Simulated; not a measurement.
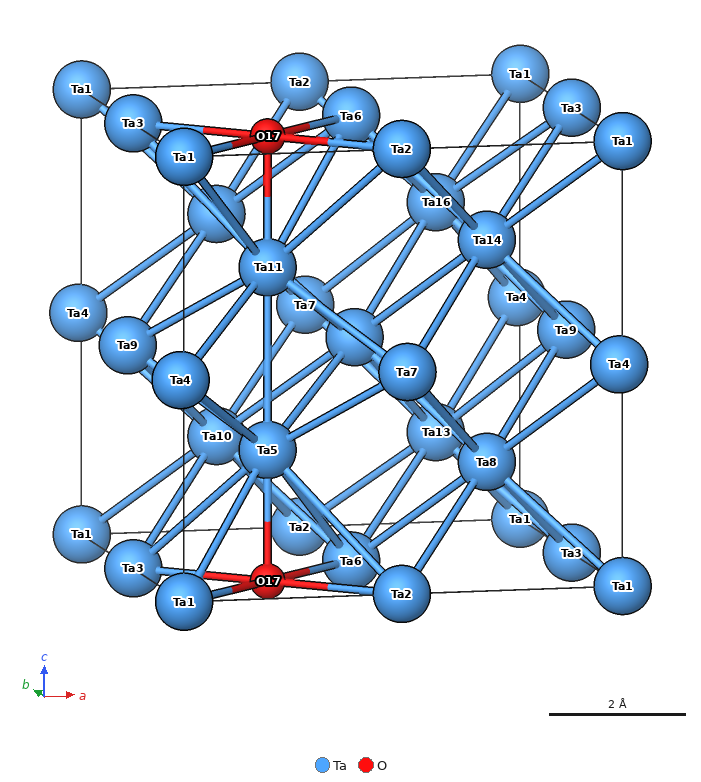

Figure 1. The structure as given in the input (ball-and-stick view of the cell of the calculation, seen slightly off an axis; atoms are numbered from 1 in the order of the input). An atom can appear more than once, as a periodic image.

**Nudged elastic band, with input and output: Ta16O (part 1 of 2)**

- system: Ta16O (defect cell, 17 atoms in the cell)
- method: DFT PBE, scalar-relativistic, plane waves, PAW, no spin polarisation

The structure derives from a Materials Project entry. It belongs to a series of runs on one base structure; here: climbing-image band for the jump of O by 1.66 A. Figures and captions count atoms from 1; the log counts them from 0 in places.

## What the program printed
```
Warning: neb: disabling space-group detection — the band's intermediate images generally break the endpoint symmetry, so no spatial operation reduces the k-mesh or symmetrises the density, except that a semilocal band can use its path's symmetry ahead of convergence; time reversal is kept, so that k and −k are solved as one point where they differ and the mesh holds both, and exact exchange and, on two spinor components, a DFT+U term hold to it where the run has them: on two components no moment then forms, and a state that bears one, which a typed moment (crystal.atoms[].spin; refused beside efield: under a hybrid functional) reaches, can lie lower, under hf by electronvolts; crystal.symmetry.detect: false (a key that needs symmetry detection or time reversal refuses this as the deck is read) with time_reversal: false beside it drops time reversal too
Engine: dft, x86_64-unknown-linux-gnu
Pseudopotentials: kind: paw
Pseudopotential: Ta, paw, valence charge 13, recommended cutoff 420 eV (normal), Ta.paw
Pseudopotential: O, paw, valence charge 6, recommended cutoff 420 eV (normal), O.paw
Functional definition: PBE
  parameter kappa = 0.804
  parameter beta = 0.06672455060314922
  exchange = pbe_x(kappa = kappa, mu = beta*pi^2/3)
  correlation = pbe_c(beta = beta)
parallel-image band execution: 4 concurrent image workers
NEB image 0
Crystal: 17 atoms, lattice volume = 292.507 Å³
Basis set: ecut = 420 eV, 5743 PW (Γ), exchange–correlation on 90×90×90 points (8 copies of the dense FFT grid, shifted against one another)
Bands: 129, of which v1, the nominal top of the filled ones, is band 107 counted from 1 (106 counted from 0)
Symmetry: 1 space group operations
k-points: 32 of 64 (time reversal used)
Non-local potential: Ta, projectors of the file, l = 0: 3, l = 1: 2, l = 2: 2, l = 3: 1
Non-local potential: O, projectors of the file, l = 0: 2, l = 1: 2, l = 2: 1
PAW form: soft (Blöchl's): semilocal exchange-correlation on the pseudo side does not see the compensation charge
PAW one-centre angular grid: Ta, 590 points (default); XC on 64 Gauss nodes
PAW one-centre angular grid: O, 110 points (default); XC on 64 Gauss nodes
Initial density: superposition of atomic densities (neutral atoms: chi_scale 0, normalization atom), corrected by the library's trained network
Initial wavefunctions: pseudopotential atomic-orbital guess
Functional: x = pbe(κ = 0.804, μ = 0.2195149727645171), c = pbe(β = 0.06672455060314922)
SCF iter   1: F=—  HF=-159484.259683 eV  |F-HF|=—  |Δ(HF+E_count)|=         —  Δρ=5.98e-3  dr2=1.05e-1  ethr=1.77e-3  ⟨swp⟩=5.6  Hψ=16480  notcnv=0  defer=32
preconditioner: auto → Kerker (q_TF=auto, 2.590 Å⁻¹)  [metal: Δε(μ)=0.016 eV  Ē_g=4.609 eV  σ=0.100 eV  W_gap=0.09  n_scr=80 (ndim 8)  ℏωp=19.9 eV  f_vac=0.000  D(μ)=15.86/eV (n_scr^D=146)]
SCF iter   2: F=—  HF=-159484.242791 eV  |F-HF|=—  |Δ(HF+E_count)|=   1.69e-2  Δρ=2.86e-3  dr2=2.15e-2  ethr=4.92e-5  ⟨swp⟩=2.0  Hψ=5782  notcnv=0  defer=36
SCF iter   3: F=—  HF=-159484.241093 eV  |F-HF|=—  |Δ(HF+E_count)|=   1.70e-3  Δρ=1.34e-3  dr2=6.93e-3  ethr=1.00e-5  ⟨swp⟩=2.0  Hψ=4136  notcnv=0  defer=36
SCF iter   4: F=—  HF=-159484.240076 eV  |F-HF|=—  |Δ(HF+E_count)|=   1.02e-3  Δρ=2.59e-4  dr2=1.69e-4  ethr=3.24e-6  ⟨swp⟩=2.0  Hψ=5120  notcnv=0  defer=36
SCF iter   5: F=—  HF=-159484.240049 eV  |F-HF|=—  |Δ(HF+E_count)|=   2.69e-5  Δρ=9.47e-5  dr2=4.77e-5  ethr=7.90e-8  ⟨swp⟩=2.0  Hψ=5130  notcnv=0  defer=36
SCF iter   6: F=—  HF=-159484.240038 eV  |F-HF|=—  |Δ(HF+E_count)|=   1.05e-5  Δρ=2.44e-5  dr2=3.62e-6  ethr=2.23e-8  ⟨swp⟩=2.0  Hψ=6656  notcnv=0  defer=36
SCF iter   7: F=—  HF=-159484.240038 eV  |F-HF|=—  |Δ(HF+E_count)|=   3.42e-7  Δρ=8.23e-6  dr2=2.92e-7  ethr=1.69e-9  ⟨swp⟩=2.0  Hψ=5015  notcnv=0  defer=36
SCF iter   8: F=-159484.240038 eV  HF=-159484.240038 eV  |F-HF|=1.56e-8  |Δ(HF+E_count)|=   2.90e-8  Δρ=1.84e-6  dr2=2.02e-8  ethr=4.67e-11  ⟨swp⟩=4.0  Hψ=12508  notcnv=0
SCF 1 converged in 8 iterations: F = -159484.240038 eV  dr2 = 2.02e-8
  greatest PAW one-centre occupation: 0.999 electrons in one spin orbital (limit 2), on the Ta atom at site 3 (counted from 0), in its partial waves of l = 0
NSCF: frozen V_eff on 32 k-points
NEB image 6
SCF iter   1: F=—  HF=-159484.259649 eV  |F-HF|=—  |Δ(HF+E_count)|=         —  Δρ=5.98e-3  dr2=1.05e-1  ethr=1.77e-3  ⟨swp⟩=5.7  Hψ=16538  notcnv=0  defer=32
SCF iter   2: F=—  HF=-159484.242974 eV  |F-HF|=—  |Δ(HF+E_count)|=   1.67e-2  Δρ=2.86e-3  dr2=2.15e-2  ethr=4.91e-5  ⟨swp⟩=2.0  Hψ=5772  notcnv=0  defer=36
SCF iter   3: F=—  HF=-159484.241266 eV  |F-HF|=—  |Δ(HF+E_count)|=   1.71e-3  Δρ=1.33e-3  dr2=6.94e-3  ethr=1.00e-5  ⟨swp⟩=2.0  Hψ=4136  notcnv=0  defer=36
SCF iter   4: F=—  HF=-159484.240250 eV  |F-HF|=—  |Δ(HF+E_count)|=   1.02e-3  Δρ=2.60e-4  dr2=1.69e-4  ethr=3.24e-6  ⟨swp⟩=2.0  Hψ=5120  notcnv=0  defer=36
SCF iter   5: F=—  HF=-159484.240222 eV  |F-HF|=—  |Δ(HF+E_count)|=   2.83e-5  Δρ=9.49e-5  dr2=4.75e-5  ethr=7.90e-8  ⟨swp⟩=2.0  Hψ=5132  notcnv=0  defer=36
SCF iter   6: F=—  HF=-159484.240040 eV  |F-HF|=—  |Δ(HF+E_count)|=   1.82e-4  Δρ=2.36e-5  dr2=3.13e-6  ethr=2.22e-8  ⟨swp⟩=2.0  Hψ=6656  notcnv=0  defer=36
SCF iter   7: F=—  HF=-159484.240040 eV  |F-HF|=—  |Δ(HF+E_count)|=   2.82e-7  Δρ=8.33e-6  dr2=3.10e-7  ethr=1.46e-9  ⟨swp⟩=2.0  Hψ=5111  notcnv=0  defer=36
SCF iter   8: F=-159484.240040 eV  HF=-159484.240040 eV  |F-HF|=1.62e-8  |Δ(HF+E_count)|=   3.26e-8  Δρ=1.79e-6  dr2=2.04e-8  ethr=4.67e-11  ⟨swp⟩=4.0  Hψ=12500  notcnv=0
SCF 2 converged in 8 iterations: F = -159484.240040 eV  dr2 = 2.04e-8
[... from here on the iterations of each SCF are left out, up to the last one ...]
NSCF: frozen V_eff on 32 k-points
NEB end point (image 0): max|allowed force component| = 3.174e-3 eV/Å (the criterion of neb.relax_end_points is 1.000e-2)
NEB end point (image 6): max|allowed force component| = 3.120e-3 eV/Å (the criterion of neb.relax_end_points is 1.000e-2)
NEB image 1
preconditioner: auto → Kerker (q_TF=auto, 2.590 Å⁻¹)  [metal: Δε(μ)=0.015 eV  Ē_g=4.607 eV  σ=0.100 eV  W_gap=0.09  n_scr=80 (ndim 8)  ℏωp=19.9 eV  f_vac=0.000  D(μ)=16.51/eV (n_scr^D=170)]
SCF 3 converged in 8 iterations: F = -159484.004961 eV  dr2 = 1.79e-8
NEB image 2
preconditioner: auto → Kerker (q_TF=auto, 2.590 Å⁻¹)  [metal: Δε(μ)=0.026 eV  Ē_g=4.572 eV  σ=0.100 eV  W_gap=0.15  n_scr=80 (ndim 8)  ℏωp=19.9 eV  f_vac=0.000  D(μ)=17.76/eV (n_scr^D=178)]
SCF 4 converged in 8 iterations: F = -159483.474626 eV  dr2 = 2.21e-8
NEB image 3
preconditioner: auto → Kerker (q_TF=auto, 2.590 Å⁻¹)  [metal: Δε(μ)=0.022 eV  Ē_g=4.554 eV  σ=0.100 eV  W_gap=0.12  n_scr=80 (ndim 8)  ℏωp=19.9 eV  f_vac=0.000  D(μ)=17.65/eV (n_scr^D=178)]
SCF 5 converged in 8 iterations: F = -159483.162006 eV  dr2 = 3.68e-8
NEB image 4
preconditioner: auto → Kerker (q_TF=auto, 2.590 Å⁻¹)  [metal: Δε(μ)=0.026 eV  Ē_g=4.572 eV  σ=0.100 eV  W_gap=0.15  n_scr=80 (ndim 8)  ℏωp=19.9 eV  f_vac=0.000  D(μ)=17.75/eV (n_scr^D=178)]
SCF 6 converged in 8 iterations: F = -159483.474820 eV  dr2 = 2.23e-8
NEB image 5
preconditioner: auto → Kerker (q_TF=auto, 2.590 Å⁻¹)  [metal: Δε(μ)=0.016 eV  Ē_g=4.607 eV  σ=0.100 eV  W_gap=0.09  n_scr=80 (ndim 8)  ℏωp=19.9 eV  f_vac=0.000  D(μ)=16.50/eV (n_scr^D=170)]
SCF 7 converged in 8 iterations: F = -159484.005100 eV  dr2 = 1.80e-8
NEB iter   1: max|band force component| = 1.873e0 eV/Å  barrier→ = 1.0780 eV  barrier← = 1.0780 eV  Δτ_max = 0.2000 Å  (56 SCF iters)
NEB image 1
Initial density: handed on by an earlier stage of this run
Initial wavefunctions: those handed on with the density
preconditioner: auto → Kerker (q_TF=auto, 2.590 Å⁻¹)  [metal: Δε(μ)=0.048 eV  Ē_g=4.551 eV  σ=0.100 eV  W_gap=0.27  n_scr=80 (ndim 8)  ℏωp=19.9 eV  f_vac=0.000  D(μ)=14.05/eV (n_scr^D=122)]
SCF 8 converged in 9 iterations: F = -159483.391733 eV  dr2 = 4.53e-8
NEB image 2
preconditioner: auto → Kerker (q_TF=auto, 2.590 Å⁻¹)  [metal: Δε(μ)=0.015 eV  Ē_g=4.561 eV  σ=0.100 eV  W_gap=0.09  n_scr=80 (ndim 8)  ℏωp=19.9 eV  f_vac=0.000  D(μ)=15.92/eV (n_scr^D=146)]
SCF 9 converged in 10 iterations: F = -159482.970682 eV  dr2 = 8.39e-9
NEB image 3
preconditioner: auto → Kerker (q_TF=auto, 2.590 Å⁻¹)  [metal: Δε(μ)=0.037 eV  Ē_g=4.546 eV  σ=0.100 eV  W_gap=0.21  n_scr=80 (ndim 8)  ℏωp=19.9 eV  f_vac=0.000  D(μ)=16.56/eV (n_scr^D=170)]
SCF 10 converged in 9 iterations: F = -159482.570109 eV  dr2 = 4.83e-8
NEB image 4
preconditioner: auto → Kerker (q_TF=auto, 2.590 Å⁻¹)  [metal: Δε(μ)=0.015 eV  Ē_g=4.561 eV  σ=0.100 eV  W_gap=0.09  n_scr=80 (ndim 8)  ℏωp=19.9 eV  f_vac=0.000  D(μ)=15.91/eV (n_scr^D=146)]
SCF 11 converged in 10 iterations: F = -159482.970851 eV  dr2 = 8.31e-9
NEB image 5
SCF 12 converged in 9 iterations: F = -159483.391648 eV  dr2 = 6.10e-8
NEB iter   2: max|band force component| = 1.738e0 eV/Å  barrier→ = 1.6699 eV  barrier← = 1.6699 eV  Δτ_max = 0.1873 Å  (47 SCF iters)
[... from here on the SCF iterations and repeated set-up lines of each step are left out, up to the last step ...]
NEB image 1
SCF 13 converged in 9 iterations: F = -159484.086167 eV  dr2 = 1.96e-8
NEB image 2
SCF 14 converged in 9 iterations: F = -159483.743002 eV  dr2 = 6.97e-8
NEB image 3
SCF 15 converged in 9 iterations: F = -159483.545557 eV  dr2 = 5.53e-8
NEB image 4
SCF 16 converged in 9 iterations: F = -159483.743161 eV  dr2 = 7.05e-8
NEB image 5
SCF 17 converged in 9 iterations: F = -159484.086283 eV  dr2 = 2.09e-8
NEB iter   3: max|band force component| = 2.215e-1 eV/Å  barrier→ = 0.6945 eV  barrier← = 0.6945 eV  CI = image 3  Δτ_max = 0.0112 Å  (45 SCF iters)
NEB image 1
SCF 18 converged in 7 iterations: F = -159484.093990 eV  dr2 = 1.06e-8
NEB image 2
SCF 19 converged in 7 iterations: F = -159483.751994 eV  dr2 = 2.34e-8
NEB image 3
SCF 20 converged in 7 iterations: F = -159483.550145 eV  dr2 = 1.97e-8
NEB image 4
SCF 21 converged in 7 iterations: F = -159483.752078 eV  dr2 = 2.36e-8
NEB image 5
SCF 22 converged in 7 iterations: F = -159484.094090 eV  dr2 = 1.07e-8
NEB iter   4: max|band force component| = 1.379e-1 eV/Å  barrier→ = 0.6899 eV  barrier← = 0.6899 eV  CI = image 3  Δτ_max = 0.0124 Å  (35 SCF iters)
NEB image 1
preconditioner: auto → Kerker (q_TF=auto, 2.590 Å⁻¹)  [metal: Δε(μ)=0.027 eV  Ē_g=4.616 eV  σ=0.100 eV  W_gap=0.15  n_scr=80 (ndim 8)  ℏωp=19.9 eV  f_vac=0.000  D(μ)=16.13/eV (n_scr^D=170)]
SCF 23 converged in 6 iterations: F = -159484.098955 eV  dr2 = 5.41e-8
NEB image 2
preconditioner: auto → Kerker (q_TF=auto, 2.590 Å⁻¹)  [metal: Δε(μ)=0.045 eV  Ē_g=4.579 eV  σ=0.100 eV  W_gap=0.24  n_scr=80 (ndim 8)  ℏωp=19.9 eV  f_vac=0.000  D(μ)=16.11/eV (n_scr^D=170)]
SCF 24 converged in 6 iterations: F = -159483.756228 eV  dr2 = 7.39e-8
NEB image 3
preconditioner: auto → Kerker (q_TF=auto, 2.590 Å⁻¹)  [metal: Δε(μ)=0.016 eV  Ē_g=4.561 eV  σ=0.100 eV  W_gap=0.09  n_scr=80 (ndim 8)  ℏωp=19.9 eV  f_vac=0.000  D(μ)=16.49/eV (n_scr^D=170)]
SCF 25 converged in 5 iterations: F = -159483.550462 eV  dr2 = 6.90e-8
NEB image 4
SCF 26 converged in 6 iterations: F = -159483.756298 eV  dr2 = 8.53e-8
NEB image 5
iter 1 solved again at ethr=2.92e-6 eV; its pass at ethr=3.10e-3 eV (dr2=6.25e-3 eV) is discarded
SCF iter   1: F=—  HF=-159484.099885 eV  |F-HF|=—  |Δ(HF+E_count)|=         —  Δρ=8.46e-4  dr2=6.20e-3  ethr=2.92e-6  ⟨swp⟩=2.0  Hψ=15360  notcnv=0
SCF iter   2: F=—  HF=-159484.099340 eV  |F-HF|=—  |Δ(HF+E_count)|=   5.44e-4  Δρ=4.19e-4  dr2=7.35e-4  ethr=2.90e-6  ⟨swp⟩=1.0  Hψ=4128  notcnv=0
SCF iter   3: F=—  HF=-159484.099231 eV  |F-HF|=—  |Δ(HF+E_count)|=   1.10e-4  Δρ=1.48e-4  dr2=1.05e-4  ethr=3.43e-7  ⟨swp⟩=1.8  Hψ=4884  notcnv=0
SCF iter   4: F=—  HF=-159484.099237 eV  |F-HF|=—  |Δ(HF+E_count)|=   6.32e-6  Δρ=3.32e-5  dr2=2.86e-6  ethr=4.88e-8  ⟨swp⟩=2.0  Hψ=5472  notcnv=0
SCF iter   5: F=—  HF=-159484.099055 eV  |F-HF|=—  |Δ(HF+E_count)|=   1.82e-4  Δρ=1.54e-5  dr2=6.80e-7  ethr=1.34e-9  ⟨swp⟩=2.0  Hψ=7444  notcnv=0
SCF iter   6: F=-159484.099055 eV  HF=-159484.099055 eV  |F-HF|=4.16e-8  |Δ(HF+E_count)|=   1.10e-7  Δρ=3.37e-6  dr2=5.56e-8  ethr=4.67e-11  ⟨swp⟩=3.0  Hψ=14329  notcnv=0
SCF 27 converged in 6 iterations: F = -159484.099055 eV  dr2 = 5.56e-8
NEB image 1
NSCF: frozen V_eff on 32 k-points
NEB image 2
NSCF: frozen V_eff on 32 k-points
NEB image 4
NSCF: frozen V_eff on 32 k-points
NEB image 5
NSCF: frozen V_eff on 32 k-points
NEB image 3
NSCF: frozen V_eff on 32 k-points
the band table was solved once a step of the walk had ended and its energy, with any forces and stress, was formed, with the checks that follow a solve (15557 applications of the Hamiltonian). They found nothing against the state; the energy, forces and stress were not computed again (output.eigenvalues in the input reference)
NEB iter   5: max|band force component| = 1.867e-2 eV/Å  barrier→ = 0.6896 eV  barrier← = 0.6896 eV  CI = image 3  Δτ_max = 0.0000 Å  (29 SCF iters)
```

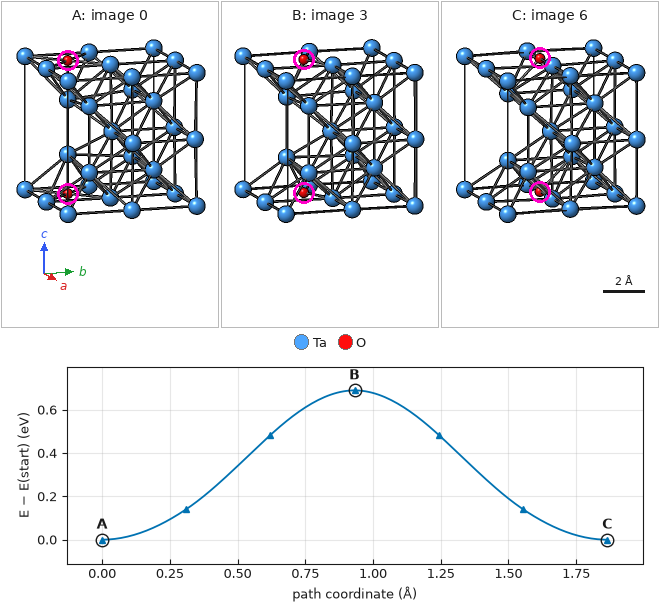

Figure 2. Images of the last band (counted from 0; ball-and-stick, simulation cell, seen slightly off an axis), with the moving atom and its periodic copies ringed, above the energy along the path; the line is a cubic interpolation that uses the forces. The highest image is number 3, 0.690 eV above the start and 0.690 eV above the end (the climbing image); start and end have the same energy. The path is 1.86 Å long, and O17 moves most (1.66 Å). The band converged in 5 iterations.

```
SCF converged after 5 iterations
Free energy (F): -159483.550462 eV
Harris-Foulkes:  -159483.550462 eV  (|F-HF|=3.03e-8)
Internal energy: -159483.468104 eV  (E = F + TS)
E sigma→0 (E₀):  -159483.509283 eV
Entropy (-TS):   -0.082358 eV (-4.845 meV/atom)
Fermi energy:    18.789253 eV
--- Per-component energies (eV) ---
  E_band       = -1622.686776
  E_kinetic    = 6044.577413
  E_local      = -9092.763459  (includes V_loc(G=0)·N_el)
  E_nonlocal   = 287.365836
  E_hartree    = 3174.615022
  E_xc         = -3573.303316
  E_vxc        = -3364.526765  (∫ρ·V_xc dr)
  E_paw        = -134506.858443  (= ΣΔE_a)
  E_vpaw       = -1846.574953  (= ΣTr[D̂ρ^β])
  E_aug_tail   = 0.004778  (compensation charges beyond the density's cutoff)
  E_ewald      = -21817.105935
  E_smearing   = -0.082358  (= −TS)
  E_closure    = 0.000000  (closes the sum)
  Σ components = -159483.550462   (vs F -159483.550462, Δ=0.00e0)
--- Forces (eV/Å), atoms counted from 1 ---
  atom   1  Ta     0.00276192    -0.00238069    -0.00000211
  atom   2  Ta    -0.00274832    -0.00238918     0.00000598
  atom   3  Ta    -0.00322351    -0.00178109     0.00007199
  atom   4  Ta     0.00027766     0.00628386    -0.00002518
  atom   5  Ta     0.00002920     0.00176123     0.00333284
  atom   6  Ta     0.00328639    -0.00175923     0.00008557
  atom   7  Ta    -0.00026187     0.00627287    -0.00001252
  atom   8  Ta    -0.00001241     0.00099542     0.00115145
  atom   9  Ta    -0.00116996    -0.00099313    -0.00002312
  atom  10  Ta    -0.00000520     0.00239410    -0.00274638
  atom  11  Ta     0.00003894     0.00179153    -0.00317313
  atom  12  Ta     0.00115907    -0.00099183    -0.00001740
  atom  13  Ta    -0.00001326    -0.00625793    -0.00027016
  atom  14  Ta    -0.00000676     0.00098741    -0.00118349
  atom  15  Ta     0.00000177     0.00236207     0.00277694
  atom  16  Ta    -0.00000436    -0.00630174     0.00028895
  atom  17  O     -0.00011496     0.00000536    -0.00026143
  max |Σ_I F_I| component: 5.65e-6 eV/Å
--- Band table (eV; the first three rows and the last of 32) ---
  k-point 0: bands = ["-48.6895", "-48.6702", "-48.6613", "-48.6583", "-48.3841", "-48.3466", "-48.3443", "-48.3306", "-48.2839", "-48.2626", "-48.2622", "-48.2462", "-48.1188", "-48.0864", "-48.0863", "-48.0529", "-15.9980", "-15.6550", "-15.5919", "-15.5812", "-15.5252", "-15.5043", "-15.4940", "-15.3743", "-15.3319", "-15.3051", "-15.2870", "-15.2700", "-15.1953", "-15.1723", "-15.1313", "-15.1267", "-15.0563", "-15.0514", "-15.0345", "-14.9976", "-14.9800", "-14.9489", "-14.9170", "-14.8951", "-14.8733", "-14.8448", "-14.8144", "-14.8057", "-14.7614", "-14.7490", "-14.7405", "-14.7191", "-14.6740", "-14.6645", "-14.6357", "-14.6311", "-14.6108", "-14.5933", "-14.5895", "-14.4047", "-14.3684", "-14.3656", "-14.3521", "-14.3477", "-14.3299", "-14.3228", "-14.3097", "-14.3013", "-2.4352", "10.7144", "10.7593", "10.9037", "11.3751", "14.3512", "14.3791", "14.3810", "14.4845", "14.5179", "14.7352", "14.7889", "14.8785", "14.9569", "15.1989", "15.3123", "15.5379", "15.7960", "16.1882", "16.7934", "16.8778", "16.9988", "17.0640", "17.1390", "17.2257", "17.2634", "17.3121", "17.3768", "17.4083", "17.5342", "17.5430", "17.6556", "17.7305", "17.9253", "18.2015", "18.6701", "18.8279", "18.9261", "19.1739", "19.1871", "19.3350", "19.4193", "19.4634", "19.5442", "19.5987", "19.6530", "19.7215", "19.8436", "19.9068", "19.9701", "20.0239", "20.0407", "20.2274", "20.3097", "20.4901", "20.6371", "20.8862", "21.5107", "21.8124", "22.0753", "22.1313", "22.2251", "22.2417", "22.3691", "22.4712"]
  k-point 1: bands = ["-48.6853", "-48.6754", "-48.6625", "-48.6560", "-48.3784", "-48.3569", "-48.3449", "-48.3259", "-48.2858", "-48.2624", "-48.2590", "-48.2475", "-48.1195", "-48.0863", "-48.0842", "-48.0540", "-15.9225", "-15.6828", "-15.5588", "-15.5231", "-15.4802", "-15.4597", "-15.4421", "-15.4036", "-15.3622", "-15.3553", "-15.3125", "-15.2876", "-15.2805", "-15.2280", "-15.2034", "-15.1580", "-15.0966", "-15.0793", "-15.0525", "-14.9974", "-14.9805", "-14.9476", "-14.9241", "-14.9016", "-14.8521", "-14.8344", "-14.8097", "-14.7916", "-14.7856", "-14.7394", "-14.7021", "-14.6796", "-14.6474", "-14.6236", "-14.6020", "-14.5869", "-14.5690", "-14.5448", "-14.5120", "-14.4543", "-14.4048", "-14.3926", "-14.3772", "-14.3682", "-14.3505", "-14.3440", "-14.3254", "-14.3094", "-2.4167", "10.5572", "10.7795", "10.9905", "12.0281", "13.1388", "14.4561", "14.5899", "14.6384", "14.8027", "15.0873", "15.1435", "15.2449", "15.3375", "15.4430", "15.5560", "15.6503", "15.8199", "16.0751", "16.2212", "16.3474", "16.6462", "16.9011", "17.2232", "17.2794", "17.3074", "17.3621", "17.4703", "17.5961", "17.6360", "17.7975", "17.8500", "17.9884", "18.1520", "18.2331", "18.3382", "18.3995", "18.4884", "18.5729", "18.6691", "18.7146", "18.8048", "18.8934", "18.9781", "19.0425", "19.1539", "19.2661", "19.3650", "19.5450", "20.1953", "20.3358", "20.5384", "20.7011", "20.7789", "20.8872", "20.9916", "21.1019", "21.3834", "21.6019", "21.7009", "21.7603", "21.9793", "22.1576", "22.2487", "22.5436"]
```

The PBE path search behind this (17 atoms in its input) took 39 min of wall time on 4 threads of Intel Xeon at 2.5 GHz (Skylake/Cascade Lake), with a peak memory of 4.7 GiB. The command was `dft run input.yaml --threads 4 --pin off --max-ram 10240MiB --backend cpu --events-out ev --progress --plain --runs-dir out`. The host was shared, so the time is rough. The program was a development build.
